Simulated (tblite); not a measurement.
## BaBiClO2: single-point calculation

BaBiClO2 (I4mm, 5 atoms in the cell), computed with GFN2-xTB tight binding on a periodic cluster of cells at the zone centre (tblite 0.8.0).

The structure derives from a Materials Project entry. The geometry comes from this level: r2scan-rvv10 (a point of a series of volumes). It belongs to a series of runs on one base structure; here: volume +6%.

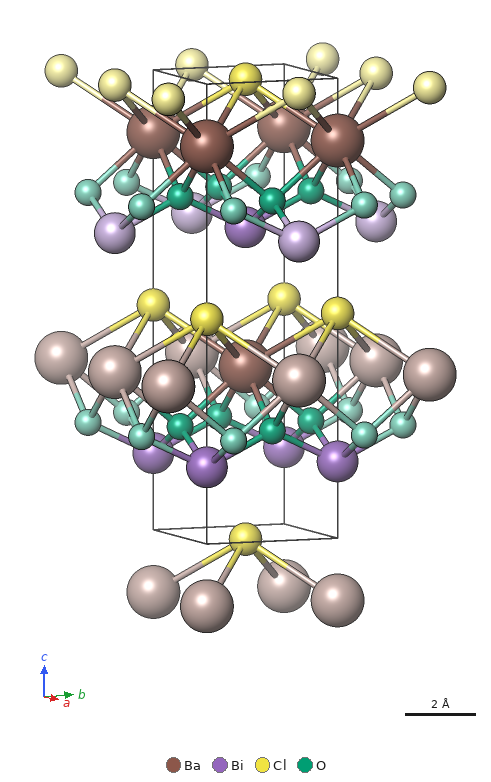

**Figure 1.** The structure as given in the input (ball-and-stick view of the cell 2 times as large as that of the calculation, set on its symmetry axes, seen slightly off an axis; neighbours outside the cell are drawn fainter). An atom can appear more than once, as a periodic image. Near neighbours in the periodic cell (some may lie outside the picture): Ba has 4 Cl at 3.33 Å and 4 O at 2.64 Å; Bi has 4 O at 2.27 Å; Cl has 4 Ba at 3.33 Å; O has 2 Ba at 2.64 Å and 2 Bi at 2.27 Å.

**The input**
```python
import json
from ase import Atoms
from ase.build import make_supercell
from ase.units import Bohr, GPa, Hartree
from tblite.interface import Calculator

atoms = Atoms(['Ba', 'Bi', 'Cl', 'O', 'O'],
              cell=[[-2.04345615, 2.04345615, 6.69550907], [2.04345615, -2.04345615, 6.69550907], [2.04345615, 2.04345615, -6.69550907]],
              scaled_positions=[[0.864668616, 0.864668616, 0.0], [0.166873558, 0.166873558, 0.0], [0.48878954, 0.48878954, 0.0], [0.739833643, 0.239833643, 0.5], [0.239833643, 0.739833643, 0.5]],
              pbc=True)
cluster = make_supercell(atoms, [[0, 3, 3], [3, 0, 3], [1, 1, 0]])
calc = Calculator('GFN2-xTB', cluster.numbers, cluster.positions / Bohr, lattice=cluster.cell[:] / Bohr, periodic=cluster.pbc)
calc.set('temperature', 0.02 / Hartree)
calc.set('max-iter', 150)
res = calc.singlepoint()
levels = res.get('orbital-energies') * Hartree
nv = round(res.get('orbital-occupations').sum() / 2)
cells = len(cluster) // len(atoms)
out = {'energy_per_cell': res.get('energy') * Hartree / cells, 'homo': levels[nv - 1], 'lumo': levels[nv],
       'stress': (-res.get('virial') * Hartree / cluster.get_volume() / GPa).tolist(), 'charges': res.get('charges')[:len(atoms)].tolist(), 'electrons': 2 * nv / cells}
json.dump(out, open('results.json', 'w'))
for key, value in out.items():
    print(key, value)
```

Command:
```bash
python run.py
```

**The program's output**
```
------------------------------------------------------------
  cycle        total energy    energy error   density error
------------------------------------------------------------
      1     -266.0682006679  -2.6618499E+02   5.2985878E-01
      2     -282.4361227402  -1.6367922E+01   5.2781626E-01
      3     -283.2861308439  -8.5000810E-01   4.0925301E-01
      4     -282.8527336568   4.3339719E-01   1.5067932E-01
      5     -282.7896296287   6.3104028E-02   3.3877144E-01
      6     -283.4639698891  -6.7434026E-01   1.2449771E-01
      7     -283.5612578018  -9.7287913E-02   6.0767137E-02
      8     -283.5859240280  -2.4666226E-02   1.0806292E-02
      9     -283.5864272030  -5.0317504E-04   1.0568750E-02
     10     -283.5490545103   3.7372693E-02   8.6869716E-02
     11     -283.5582569133  -9.2024030E-03   7.3664093E-02
     12     -283.5657286588  -7.4717455E-03   6.3706224E-02
     13     -283.5597208558   6.0078029E-03   6.8915141E-02
     14     -283.5431401057   1.6580750E-02   8.0836859E-02
     15     -283.5736321104  -3.0492005E-02   5.6371066E-02
     16     -283.5896837961  -1.6051686E-02   3.8512488E-02
     17     -283.5864045160   3.2792801E-03   4.7617751E-02
     18     -283.5918603108  -5.4557948E-03   4.2314544E-02
     19     -283.6043510091  -1.2490698E-02   1.4355292E-03
     20     -283.6044330729  -8.2063782E-05   1.5653295E-03
     21     -283.6044075180   2.5554855E-05   2.8621073E-03
     22     -283.6043954440   1.2074011E-05   3.3517076E-03
     23     -283.6043155728   7.9871237E-05   5.2132870E-03
     24     -283.6043754388  -5.9866085E-05   3.9102937E-03
     25     -283.6044158442  -4.0405316E-05   2.9220194E-03
     26     -283.6044091039   6.7402489E-06   3.0714642E-03
     27     -283.6043808591   2.8244831E-05   3.5213851E-03
     28     -283.6043879645  -7.1054033E-06   3.3914505E-03
     29     -283.6044196057  -3.1641181E-05   2.7868938E-03
     30     -283.6044516737  -3.2068025E-05   1.8758876E-03
     31     -283.6044506907   9.8296829E-07   1.9444754E-03
     32     -283.6044650334  -1.4342702E-05   1.3261911E-03
     33     -283.6044695152  -4.4817816E-06   1.0147868E-03
     34     -283.6044690477   4.6746811E-07   1.0646782E-03
     35     -283.6044721127  -3.0650040E-06   7.8475355E-04
     36     -283.6044748904  -2.7776695E-06   3.3804133E-04
     37     -283.6044754927  -6.0226097E-07   1.7751171E-04
     38     -283.6044756162  -1.2355383E-07   1.3184451E-04
     39     -283.6044756094   6.8089889E-09   1.2388584E-04
     40     -283.6044757116  -1.0220572E-07   6.6167701E-05
     41     -283.6044757470  -3.5355640E-08   3.2159907E-05
     42     -283.6044757598  -1.2800228E-08   8.7353152E-06
------------------------------------------------------------

 total:                                   8.514 sec
energy_per_cell -428.73727045209193
homo -12.230358892440814
lumo -9.883642342035214
stress [[-12.897465811998995, 8.882371675824721e-07, -2.0664320870750083e-07], [8.882371675054248e-07, -12.89746581199896, -2.0652352177098928e-07], [-2.066432086786845e-07, -2.0652352176530585e-07, -18.980781207496175]]
charges [0.34283914238760027, 1.1784911771677753, -0.4572888318631291, -0.5319321716186982, -0.5319321716181171]
electrons 26.0
```

**Summary**

| quantity | value |
| --- | --- |
| outcome | converged |
| space group (tolerance 0.01 Å) | I4mm (107) |
| electrons treated | 26 |
| total energy | −428.7373 eV |
| band gap | 2.35 eV |
| pressure | −14.93 GPa |
| hardware | 1 thread of Arm Neoverse V2, 24 GiB of memory available, shared host |
| wall time | 9.1 s |
| peak memory | 0.13 GiB |
